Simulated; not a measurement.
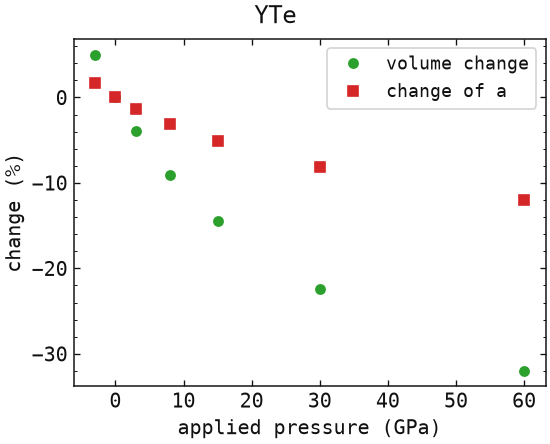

Method: volume, enthalpy and cell of a crystal along a series of hydrostatic pressures at zero temperature, keeping its symmetry; changes are against the given cell; the k mesh follows the cell and the gap; plane waves with PAW datasets, Γ-centred k mesh. Level: PBEsol, no spin polarisation.

- wave cutoff: 420 eV
- occupations: Gaussian
- k mesh at zero pressure: 12×12×12
- smearing width at zero pressure: 0.1 eV

Cell as given: a = 4.299 Å, b = 4.299 Å, c = 4.299 Å, α = 60.00°, β = 60.00°, γ = 60.00°; 2 atoms.

Volume change and change of a against applied pressure for YTe, space group Fm-3m (No. 225).

The change of b equals the change of a; the change of c equals the change of a.

The volume change falls from 5.00 % at applied pressure −3 GPa to −31.98 % at 60 GPa. The change of a falls from 1.64 % at applied pressure −3 GPa to −12.05 % at 60 GPa. The solid is metallic at every point.

Limits of the calculation: far from the equilibrium volume.

Input of one of the runs behind the figure:
```
crystal:
  lattice:
    - [0.0, 2.9413641221, 2.9413641221]
    - [2.9413641221, 0.0, 2.9413641221]
    - [2.9413641221, 2.9413641221, 0.0]
  atoms:
    - { symbol: "Y", position: [0.0, 0.0, 0.0] }
    - { symbol: Te, position: [0.5, 0.5, 0.5] }
basis:
  ecutwfc: 420
kpoints:
  mp_grid: { grid: [12, 12, 12] }
hamiltonian:
  xc: pbesol
scf:
  occupations: { method: gaussian, width: 0.1 }
output:
  forces: true
  stress: true
  eigenvalues: true
relax:
  adjacent_minimum: "off"
  f_tol: 0.008
  max_steps: 50
  cell: { stress_tol: 0.08, p_target: 8.0 }
```

Command:
```bash
dft run input.yaml --threads 1 --pin off --max-ram 2560MiB --backend cpu --events-out ev --progress --plain --runs-dir out
```

Run times: 7 timed runs behind this (inputs of 2 atoms) needed 13 to 24 s of wall time each (median 15 s), on one thread of Arm Neoverse V2. Of these: PBEsol cell relaxation, 15 s. The hosts were shared with other jobs. The program was a development build.
